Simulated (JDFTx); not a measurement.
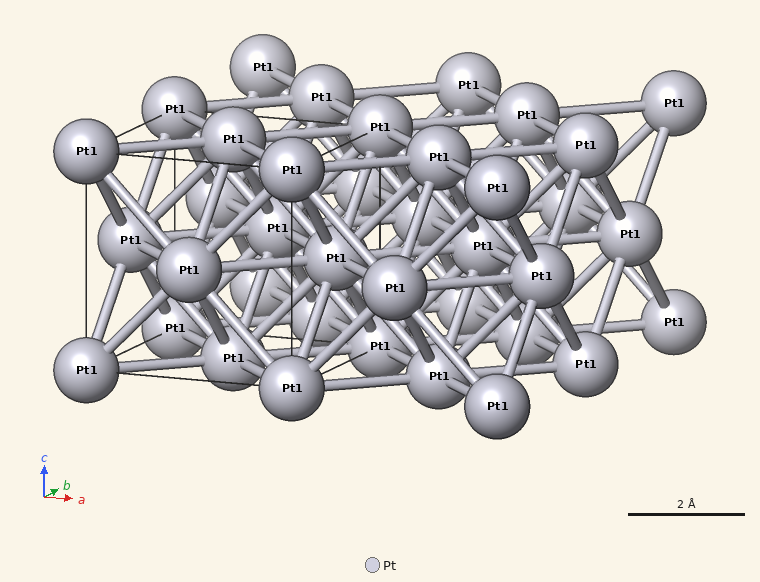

**Figure 1.** The structure (ball-and-stick view of the cell 4 times as large as that of the calculation, set on its symmetry axes, repeated 2 × 2 × 1, seen slightly off an axis; atoms are numbered from 1 in the order of the input). Near neighbours in the crystal (not all of them lie inside the picture): Pt has 12 Pt at 2.74 Å.

# Run report: Pt, single-point calculation at one volume of an equation of state

The run: single-point calculation at one volume of an equation of state of Pt (Fm-3m, 1 atom in the cell). Method and program: Kohn-Sham DFT of a periodic cell, PBE, PseudoDojo-SR-PBE-0.5-standard, no spin polarisation (JDFTx 1.7.0 (patched build)).

The structure derives from an entry of the Crystallography Open Database. It belongs to a series of runs on one base structure; here: volume scaled by 0.96.

Input file:
```
lattice \
    0.0000000000     3.6554826299     3.6554826299 \
    3.6554826299     0.0000000000     3.6554826299 \
    3.6554826299     3.6554826299     0.0000000000
coords-type Lattice
ion Pt     0.0000000000     0.0000000000     0.0000000000 1

ion-species pseudo/Pt.upf
elec-cutoff 42
elec-ex-corr gga-PBE
kpoint-folding 12 12 12
elec-smearing Fermi 0.0018374661
elec-n-bands 15
electronic-SCF nIterations 100 energyDiffThreshold 1e-08
electronic-minimize nIterations 30 energyDiffThreshold 1e-7
forces-output-coords Cartesian

dump-name run.$VAR
dump End Ecomponents EigStats BandEigs Kpoints Forces Stress
```

Machine: 1 thread of Intel Xeon @ 2.90GHz (Ice Lake), 16 GiB of memory available, shared host.

Launched with:
```bash
jdftx -c 1 -i Pt.in -o Pt.out
```

Output:
```
*************** JDFTx 1.7.0 (patched build) ***************

Input parsed successfully to the following command list (including defaults):
[... the input with its defaults ...]

---------- Setting up symmetries ----------

Found 48 point-group symmetries of the bravais lattice
Found 48 space-group symmetries with basis
Applied RMS atom displacement 0 bohrs to make symmetries exact.

---------- Initializing the Grid ----------
R =
[            0      3.65548      3.65548  ]
[      3.65548            0      3.65548  ]
[      3.65548      3.65548            0  ]
unit cell volume = 97.6932
G =
[  -0.859419   0.859419   0.859419  ]
[   0.859419  -0.859419   0.859419  ]
[   0.859419   0.859419  -0.859419  ]
Minimum fftbox size, Smin = [  32  32  32  ]
Chosen fftbox size, S = [  32  32  32  ]

---------- Exchange Correlation functional ----------
Initalized PBE GGA exchange.
Initalized PBE GGA correlation.

---------- Setting up pseudopotentials ----------
Width of ionic core gaussian charges (only for fluid interactions / plotting) set to 0

Reading pseudopotential file 'pseudo/Pt.upf':
  'Pt' pseudopotential, 'PBE' functional
  Generated using ONCVPSP code by D. R. Hamann
  18 valence electrons, 4 orbitals, 8 projectors, 1001 radial grid points, with lMax = 3
    5S    l: 0   occupation:  2.0   eigenvalue: -3.741794
    5P    l: 1   occupation:  6.0   eigenvalue: -2.058655
    5D    l: 2   occupation:  9.0   eigenvalue: -0.225689
    6S    l: 0   occupation:  1.0   eigenvalue: -0.207978
  Core radius for overlap checks: 1.88 bohrs.

Initialized 1 species with 1 total atoms.

Folded 1 k-points by 12x12x12 to 1728 k-points.

---------- Setting up k-points, bands, fillings ----------
Reduced to 72 k-points under symmetry.
Computing the number of bands and number of electrons
Calculating initial fillings.
nElectrons:  18.000000   nBands: 15   nStates: 72

----- Setting up reduced wavefunction bases (one per k-point) -----
average nbasis = 1270.495 , ideal nbasis = 1270.083

---------- Setting up ewald sum ----------
Optimum gaussian width for ewald sums = 1.863575 bohr.
Real space sum over 2197 unit cells with max indices [  6  6  6  ]
Reciprocal space sum over 2197 terms with max indices [  6  6  6  ]

---------- Allocating electronic variables ----------
Initializing wave functions:  linear combination of atomic orbitals
Note: number of bands (15) exceeds available atomic orbitals (10)
Pt pseudo-atom occupations:   s ( 2 0 )  p ( 6 )  d ( 10 )
	FillingsUpdate:  mu: +0.826764321  nElectrons: 18.000000
LCAOMinimize: Iter:   0  F: -121.0758637973913636  |grad|_K:  4.103e-03  alpha:  1.000e+00
	FillingsUpdate:  mu: +0.914692457  nElectrons: 18.000000
LCAOMinimize: Iter:   1  F: -121.1534104181581313  |grad|_K:  2.451e-05  alpha:  5.500e-01  linmin: -7.062e-02  cgtest:  3.618e-01
LCAOMinimize: Encountered beta<0, resetting CG.
[... 4 lines of inner loops ...]
LCAOMinimize: Encountered beta<0, resetting CG.
	FillingsUpdate:  mu: +0.914908699  nElectrons: 18.000000
LCAOMinimize: Iter:   4  F: -121.1534148495530303  |grad|_K:  1.331e-08  alpha:  9.699e-01  linmin:  2.480e-02  cgtest: -1.720e-01
LCAOMinimize: Converged (|Delta F|<1.000000e-06 for 2 iters).

-------- Electronic minimization -----------
Will mix electronic density at each iteration.
	FillingsUpdate:  mu: +0.914908699  nElectrons: 18.000000
	FillingsUpdate:  mu: +0.913767652  nElectrons: 18.000000
SCF: Cycle:  0   F: -121.169066936441652   dF: -1.565e-02   |Residual|: 1.797e-02   |deigs|: 1.211e+00
	FillingsUpdate:  mu: +0.915460793  nElectrons: 18.000000
SCF: Cycle:  1   F: -121.169227632006724   dF: -1.607e-04   |Residual|: 8.557e-03   |deigs|: 6.604e-03
	FillingsUpdate:  mu: +0.915727003  nElectrons: 18.000000
SCF: Cycle:  2   F: -121.169233919105409   dF: -6.287e-06   |Residual|: 2.015e-03   |deigs|: 6.943e-04
	FillingsUpdate:  mu: +0.915428138  nElectrons: 18.000000
SCF: Cycle:  3   F: -121.169235128633190   dF: -1.210e-06   |Residual|: 4.469e-04   |deigs|: 3.661e-04
	FillingsUpdate:  mu: +0.915527913  nElectrons: 18.000000
SCF: Cycle:  4   F: -121.169235240205708   dF: -1.116e-07   |Residual|: 2.342e-04   |deigs|: 1.634e-04
	FillingsUpdate:  mu: +0.915489723  nElectrons: 18.000000
SCF: Cycle:  5   F: -121.169235293135543   dF: -5.293e-08   |Residual|: 1.890e-05   |deigs|: 1.264e-04
	FillingsUpdate:  mu: +0.915490961  nElectrons: 18.000000
SCF: Cycle:  6   F: -121.169235298304997   dF: -5.169e-09   |Residual|: 9.734e-06   |deigs|: 7.151e-05
	FillingsUpdate:  mu: +0.915491230  nElectrons: 18.000000
SCF: Cycle:  7   F: -121.169235299676373   dF: -1.371e-09   |Residual|: 7.342e-06   |deigs|: 4.748e-05
SCF: Converged (|Delta E|<1.000000e-08 for 2 iters).

Setting wave functions to eigenvectors of Hamiltonian

# Stress tensor in Cartesian coordinates [Eh/a0^3]:
[ -0.000790303            0            0  ]
[            0 -0.000790303            0  ]
[            0            0 -0.000790303  ]

# Ionic positions in lattice coordinates:
ion Pt   0.000000000000000   0.000000000000000   0.000000000000000 1

# Forces in Cartesian coordinates:
force Pt  -0.000000000000000   0.000000000000000   0.000000000000000 1

# Energy components:
   Eewald =     -101.5936514006569382
       EH =       18.3951396279404413
     Eloc =      -68.9706793896375387
      Enl =        8.0014970123410905
      Exc =      -23.8161693981216764
 Exc_core =        9.4207025703066449
       KE =       37.3944786454367133
-------------------------------------
     Etot =     -121.1686823323912563
       TS =        0.0005529672851208
-------------------------------------
        F =     -121.1692352996763731

IonicMinimize: Iter:   0  F: -121.169235299676373  |grad|_K:  0.000e+00
IonicMinimize: Converged (|grad|_K<1.000000e-04).

#--- Lowdin population analysis ---
# oxidation-state Pt +0.147

Dumping 'run.eigStats' ...
	eMin: -2.715818 at state 0 ( [ +0.000000 +0.000000 +0.000000 ] spin 0 )
	HOMO: +0.915470 at state 42 ( [ +0.000000 +0.500000 +0.500000 ] spin 0 )
	mu  : +0.915491
	LUMO: +0.915703 at state 60 ( [ +0.083333 +0.416667 +0.500000 ] spin 0 )
	eMax: +1.977203 at state 6 ( [ +0.000000 +0.000000 +0.500000 ] spin 0 )
	HOMO-LUMO gap: +0.000233
	Optical gap  : +0.005249 at state 39 ( [ +0.000000 +0.416667 +0.416667 ] spin 0 )
Done!
```

Results in brief:

| quantity | value |
| --- | --- |
| outcome | converged |
| space group (tolerance 0.01 Å) | Fm-3m (225) |
| electrons treated | 18 |
| free energy | −3297.1829 eV |
| Fermi energy | 24.912 eV |
| gap on the k-point mesh | none (metallic) |
| pressure | 23.25 GPa |
| largest force (length of the vector) | under 0.001 eV/Å |
| wall time | 20 s |
| peak memory | 0.11 GiB |

Notes:

Spin–orbit coupling is left out, which matters for Pt. The cell is under a pressure of 23 GPa at this level, so it is not at its volume of zero pressure.
